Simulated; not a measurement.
**Two runs on ZrN**

System: ZrN (2 atoms in the cell).
Method of the first run: Kohn-Sham DFT of a periodic cell, revPBE, built-in PAW, no spin polarisation.

The structure derives from an entry of the Crystallography Open Database. Text and figures count atoms from 1; the logs count them from 0 in places.

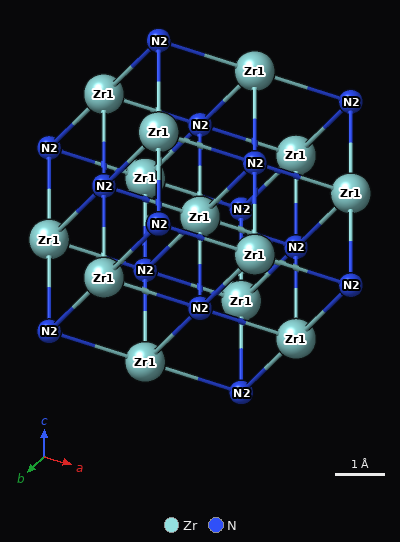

**Figure 1.** The structure as given in the input (ball-and-stick view of the cell 4 times as large as that of the calculation, set on its symmetry axes, seen at an oblique angle; atoms are numbered from 1 in the order of the input). Near neighbours in the crystal (not all of them lie inside the picture): Zr has 6 N at 2.30 Å; N has 6 Zr at 2.30 Å.

## The input, the first run
```yaml
crystal:
  lattice:
    - [0.0, 2.3, 2.3]
    - [2.3, 0.0, 2.3]
    - [2.3, 2.3, 0.0]
  atoms:
    - { symbol: Zr, position: [0.5, 0.5, 0.5] }
    - { symbol: "N", position: [0.0, 0.0, 0.0] }
hamiltonian:
  xc: revpbe
  pseudopotentials: { kind: paw }
kpoints:
  mp_grid: { grid: [10, 10, 10] }
scf:
  occupations: { method: fermi_dirac, width: 0.05 }
output:
  forces: true
  stress: true
relax:
  f_tol: 0.01
  max_steps: 40
  cell: { stress_tol: 0.05 }
```

Command:
```bash
dft run input.yaml --threads 2 --pin off --max-ram 5632MiB --backend cpu --events-out ev --progress --plain --runs-dir out
```

Hardware: 2 threads of Arm Neoverse V1, 24 GiB of memory available, shared host.

## Output, shortened to warnings, some set-up lines, iterations and results (the first run)
```
Basis set: ecut = 420 eV, 531 PW (Γ), exchange–correlation on 48×48×48 points (8 copies of the dense FFT grid, shifted against one another)
Symmetry: 48 space group operations
k-points: 47 of 1000
Initial density: superposition of atomic densities (neutral atoms: chi_scale 0, normalization atom), corrected by the library's trained network
[...]
SCF iter   1: F=—  HF=-4577.165314 eV  |F-HF|=—  |Δ(HF+E_count)|=         —  Δρ=2.16e-3  dr2=3.01e-4  ethr=1.77e-3  ⟨swp⟩=5.0  Hψ=3000  notcnv=0
SCF iter   2: F=—  HF=-4577.165157 eV  |F-HF|=—  |Δ(HF+E_count)|=   1.58e-4  Δρ=1.10e-3  dr2=7.91e-5  ethr=1.77e-6  ⟨swp⟩=2.0  Hψ=1349  notcnv=0
SCF iter   3: F=—  HF=-4577.165207 eV  |F-HF|=—  |Δ(HF+E_count)|=   5.05e-5  Δρ=2.14e-4  dr2=7.13e-6  ethr=4.65e-7  ⟨swp⟩=1.8  Hψ=820  notcnv=0
SCF iter   4: F=-4577.165207 eV  HF=-4577.165207 eV  |F-HF|=3.52e-8  |Δ(HF+E_count)|=   6.74e-7  Δρ=2.02e-5  dr2=5.48e-8  ethr=4.19e-8  ⟨swp⟩=2.1  Hψ=984  notcnv=0
SCF iter   5: F=-4577.165207 eV  HF=-4577.165207 eV  |F-HF|=2.28e-10  |Δ(HF+E_count)|=   5.10e-8  Δρ=6.12e-6  dr2=5.23e-9  ethr=3.22e-10  ⟨swp⟩=2.6  Hψ=1010  notcnv=0
[... 24 lines ...]
SCF iter   6: F=-4577.166381 eV  HF=-4577.166381 eV  |F-HF|=2.73e-12  |Δ(HF+E_count)|=  9.09e-13  Δρ=5.09e-9  dr2=2.49e-15  ethr=1.00e-12  ⟨swp⟩=1.0  Hψ=611  notcnv=0
SCF iter   7: F=-4577.166381 eV  HF=-4577.166381 eV  |F-HF|=0.00e0  |Δ(HF+E_count)|=  2.73e-12  Δρ=7.56e-10  dr2=8.64e-17  ethr=1.00e-12  ⟨swp⟩=1.0  Hψ=611  notcnv=0
SCF iter   8: F=-4577.166381 eV  HF=-4577.166381 eV  |F-HF|=9.09e-13  |Δ(HF+E_count)|=  2.73e-12  Δρ=1.25e-10  dr2=2.21e-18  ethr=1.00e-12  ⟨swp⟩=2.0  Hψ=1629  notcnv=0
SCF 4 converged in 8 iterations: F = -4577.166381 eV  dr2 = 2.21e-18
relax step   4: F+E_penalty+E_count = -4577.16638059 eV  Δ(F+E_penalty+E_count) = -4.438e-4 eV  max|allowed force component| = 5.916e-29 eV/Å  Δτ_max = 0.0000 Å  P = +0.010 …
basis re-selected at this cell: Δ(F+E_penalty+E_count) = -4.438e-4 eV, ΔP = +0.025 GPa vs the last step (what re-selecting the basis moved, of the pressure what is left beyond the Pulay correction that the steps carried, after the strain that the cell walked since its last selection, with what the …
SCF converged after 8 iterations
Free energy (F): -4577.166381 eV
Harris-Foulkes:  -4577.166381 eV  (|F-HF|=9.09e-13)
Internal energy: -4577.159917 eV  (E = F + TS)
E sigma→0 (E₀):  -4577.163149 eV
Entropy (-TS):   -0.006464 eV (-3.232 meV/atom)
Fermi energy:    17.468803 eV
--- Per-component energies (eV) ---
  E_band       = -30.501323
  E_kinetic    = 466.432572
  E_local      = -631.952246  (includes V_loc(G=0)·N_el)
  E_nonlocal   = 121.989249
  E_hartree    = 190.333615
  E_xc         = -224.250790
  E_vxc        = -270.375748  (∫ρ·V_xc dr)
  E_paw        = -3085.869456  (= ΣΔE_a)
  E_vpaw       = -97.262494  (= ΣTr[D̂ρ^β])
  E_aug_tail   = 0.000114  (compensation charges beyond the density's cutoff)
  E_ewald      = -1413.773242
  E_core_change = -0.069731  (= ΣΔE_core)
  E_smearing   = -0.006464  (= −TS)
  E_closure    = 0.000000  (closes the sum)
  Σ components = -4577.166381   (vs F -4577.166381, Δ=0.00e0)
--- Forces (eV/Å), atoms counted from 1 ---
  atom   1  Zr     0.00000000    -0.00000000    -0.00000000
  atom   2  N     -0.00000000     0.00000000     0.00000000
  max |Σ_I F_I| component: 1.09e-28 eV/Å
--- Stress (GPa, compression-positive) ---
        0.010282      -0.000000      -0.000000
       -0.000000       0.010282      -0.000000
       -0.000000      -0.000000       0.010282
  P = ⅓ Tr σ = 0.0103 GPa (0.103 kbar)
--- Relaxed structure (3 steps of the walk, 3 accepted, 1 SCFs on fresh bases) ---
  F+E_penalty+E_count = -4577.16638059 eV   max|allowed force component| = 5.916e-29 eV/Å   (the final SCF, on the basis selected at the relaxed cell)
  cell:  # Å, volume = 24.5239 Å³
    - [-1.6295331905812595e-33, 2.305966989702329, 2.305966989702329]
    - [2.305966989702329, -3.057223219737353e-34, 2.305966989702329]
    - [2.305966989702329, 2.305966989702329, -6.104587840021415e-34]
  atoms:
    - { symbol: Zr, position: [0.49999999999999994, 0.49999999999999994, 0.49999999999999994] }
    - { symbol: N, position: [8.72250880615987e-37, -3.05287808214134e-36, -4.7973798433624065e-36] }
```

The input of the second run differs as follows (lines with − go, lines with + come):
```diff
-  xc: revpbe
+  xc: lda
```

How does the second run compare with the first run?

The total energies belong to different methods, so their difference says nothing on which is more stable or more accurate. The volume per atom goes from 12.26 to 11.58 Å³. The functional changes from revPBE to LDA. The SCF takes 43 iterations over all geometry steps against 26. On the same kind of shared host the second run took about 1.6 times as long.

## Output, shortened to warnings, some set-up lines, iterations and results (the second run)
```
Basis set: ecut = 420 eV, 531 PW (Γ)
Symmetry: 48 space group operations
k-points: 47 of 1000
Initial density: superposition of atomic densities (neutral atoms: chi_scale 0, normalization atom), corrected by the library's trained network
[...]
SCF iter   1: F=—  HF=-4455.298067 eV  |F-HF|=—  |Δ(HF+E_count)|=         —  Δρ=9.28e-3  dr2=2.12e-2  ethr=1.77e-3  ⟨swp⟩=5.1  Hψ=3009  notcnv=0
SCF iter   2: F=—  HF=-4455.295245 eV  |F-HF|=—  |Δ(HF+E_count)|=   2.82e-3  Δρ=5.78e-3  dr2=9.14e-3  ethr=1.25e-4  ⟨swp⟩=1.2  Hψ=997  notcnv=0
SCF iter   3: F=—  HF=-4455.293342 eV  |F-HF|=—  |Δ(HF+E_count)|=   1.90e-3  Δρ=8.39e-4  dr2=8.35e-5  ethr=5.38e-5  ⟨swp⟩=2.1  Hψ=805  notcnv=0
SCF iter   4: F=—  HF=-4455.293310 eV  |F-HF|=—  |Δ(HF+E_count)|=   3.27e-5  Δρ=1.46e-4  dr2=2.93e-6  ethr=4.91e-7  ⟨swp⟩=2.2  Hψ=984  notcnv=0
SCF iter   5: F=—  HF=-4455.293309 eV  |F-HF|=—  |Δ(HF+E_count)|=   8.51e-7  Δρ=3.77e-5  dr2=3.20e-7  ethr=1.72e-8  ⟨swp⟩=1.4  Hψ=633  notcnv=0
[... 47 lines ...]
SCF iter   5: F=-4455.341872 eV  HF=-4455.341872 eV  |F-HF|=0.00e0  |Δ(HF+E_count)|=  9.09e-13  Δρ=3.66e-8  dr2=2.66e-13  ethr=1.00e-12  ⟨swp⟩=1.0  Hψ=611  notcnv=0
SCF iter   6: F=-4455.341872 eV  HF=-4455.341872 eV  |F-HF|=2.73e-12  |Δ(HF+E_count)|=    0.00e0  Δρ=1.72e-8  dr2=5.64e-14  ethr=1.00e-12  ⟨swp⟩=1.0  Hψ=611  notcnv=0
SCF iter   7: F=-4455.341872 eV  HF=-4455.341872 eV  |F-HF|=1.82e-12  |Δ(HF+E_count)|=  1.82e-12  Δρ=1.09e-8  dr2=2.30e-14  ethr=1.00e-12  ⟨swp⟩=2.0  Hψ=1761  notcnv=0
SCF 7 converged in 7 iterations: F = -4455.341872 eV  dr2 = 2.30e-14
relax step   7: F+E_penalty+E_count = -4455.34187229 eV  Δ(F+E_penalty+E_count) = +0.000e0 eV  max|allowed force component| = 5.719e-30 eV/Å  Δτ_max = 0.0000 Å  P = -0.001 …
basis re-selected at this cell: Δ(F+E_penalty+E_count) = +0.000e0 eV, ΔP = -0.002 GPa vs the last step (what re-selecting the basis moved, of the pressure what is left beyond the Pulay correction that the steps carried, after the strain that the cell walked since its last selection, with what the …
SCF converged after 7 iterations
Free energy (F): -4455.341872 eV
Harris-Foulkes:  -4455.341872 eV  (|F-HF|=1.82e-12)
Internal energy: -4455.335970 eV  (E = F + TS)
E sigma→0 (E₀):  -4455.338921 eV
Entropy (-TS):   -0.005902 eV (-2.951 meV/atom)
Fermi energy:    18.135246 eV
--- Per-component energies (eV) ---
  E_band       = -17.239346
  E_kinetic    = 470.040054
  E_local      = -604.988017  (includes V_loc(G=0)·N_el)
  E_nonlocal   = 128.801916
  E_hartree    = 181.248773
  E_xc         = -223.190081
  E_vxc        = -270.854447  (∫ρ·V_xc dr)
  E_paw        = -2966.641212  (= ΣΔE_a)
  E_vpaw       = -102.736511  (= ΣTr[D̂ρ^β])
  E_aug_tail   = 0.000113  (compensation charges beyond the density's cutoff)
  E_ewald      = -1441.057961
  E_core_change = 0.450445  (= ΣΔE_core)
  E_smearing   = -0.005902  (= −TS)
  E_closure    = -0.000000  (closes the sum)
  Σ components = -4455.341872   (vs F -4455.341872, Δ=0.00e0)
--- Forces (eV/Å), atoms counted from 1 ---
  atom   1  Zr     0.00000000    -0.00000000    -0.00000000
  atom   2  N     -0.00000000    -0.00000000     0.00000000
  max |Σ_I F_I| component: 9.60e-30 eV/Å
--- Stress (GPa, compression-positive) ---
       -0.001101      -0.000000      -0.000000
       -0.000000      -0.001101      -0.000000
       -0.000000      -0.000000      -0.001101
  P = ⅓ Tr σ = -0.0011 GPa (-0.011 kbar)
--- Relaxed structure (5 steps of the walk, 5 accepted, 2 SCFs on fresh bases) ---
  F+E_penalty+E_count = -4455.34187229 eV   max|allowed force component| = 5.719e-30 eV/Å   (the final SCF, on the basis selected at the relaxed cell)
  cell:  # Å, volume = 23.1571 Å³
    - [-3.582688643910181e-34, 2.2623062467478308, 2.2623062467478308]
    - [2.2623062467478308, -3.5173984881301906e-33, 2.2623062467478308]
    - [2.2623062467478308, 2.2623062467478308, -2.3948248554609275e-33]
  atoms:
    - { symbol: Zr, position: [0.5, 0.5, 0.5] }
    - { symbol: N, position: [-1.570051585097021e-35, 1.3956014089749886e-35, 4.1868042269270276e-35] }
```

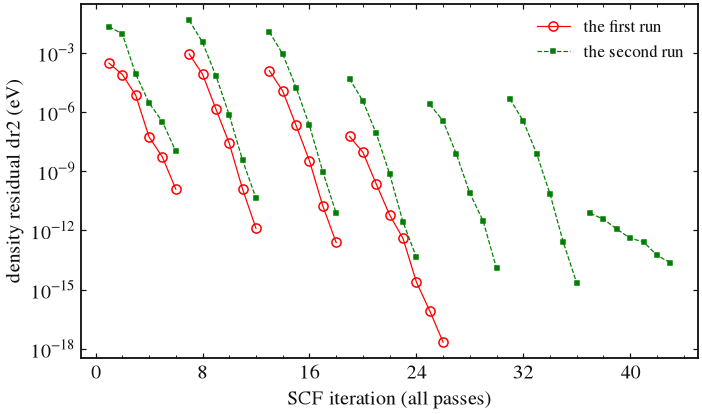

**Figure 2.** Convergence of the two runs: density residual dr2 against the SCF iteration. A break in a curve parts two SCF passes. The first run takes 26 iterations in all, and the second run takes 43.

## The two runs side by side

| quantity | the first run | the second run |
| --- | --- | --- |
| outcome | converged | converged |
| free energy per atom (eV) | −2288.5832 | −2227.6709 |
| energy per atom, smearing taken to zero (eV) | −2288.5816 | −2227.6695 |
| pressure (GPa) | 0.01 | 0.00 |
| volume per atom (Å³) | 12.26 | 11.58 |
| largest force (eV/Å) | 0.000 | 0.000 |
| SCF iterations | 26 | 43 |
| irreducible k-points | 47 | 47 |
| wall time (shared host) | 2.4 s | 3.8 s |

For both runs: The cell holds an odd number of electrons but the run has no spin polarisation. For the first run: Points of doubt noted for this run: forces on files of another functional.
